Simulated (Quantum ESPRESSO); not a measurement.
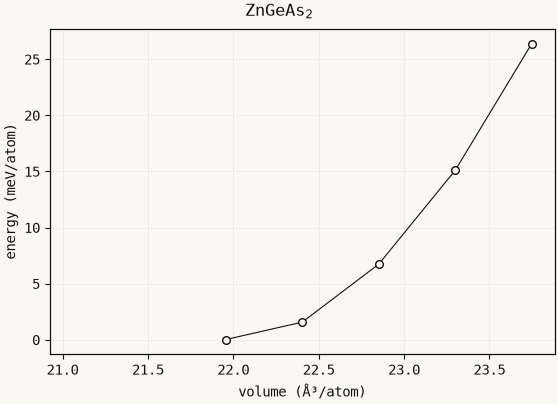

The plot gives the computed energy against volume for ZnGeAs₂, space group I-42d (No. 122).

Cell as given: a = 6.867 Å, b = 6.867 Å, c = 6.867 Å, α = 131.23°, β = 131.23°, γ = 71.44°; 8 atoms.

How it was computed, with Quantum ESPRESSO 7.5: plane-wave DFT, no spin polarisation; energies at scaled volumes of the given cell, shape and fractions fixed, counted from the fit's minimum, third-order Birch-Murnaghan fit. Level: LDA.

k mesh 4×4×4; occupations Fermi–Dirac; smearing width 0.05 eV; potentials GBRV 1.5 LDA; wave cutoff 761.9 eV; density cutoff 6095 eV.

The points at volume 21.06 Å³/atom and 21.51 Å³/atom are left out of the plot. What values does the calculation give there?

```tsv
volume (Å³/atom)	energy (meV/atom)
21.06	9.97
21.51	2.64
```

Note: the atomic fractions, and in a volume scan the shape, are frozen while scaling, which makes layered, chain and framework solids too stiff.

The LDA equation of state behind this (8 atoms in its input) took 10 min (wall time) on 2 MPI ranks of AMD EPYC 9R14 (Zen 4). The command was `OMP_NUM_THREADS=1 mpirun -n 2 pw.x -nk 2 -in pw.in > pw.out`. The host was shared, so the time is rough.
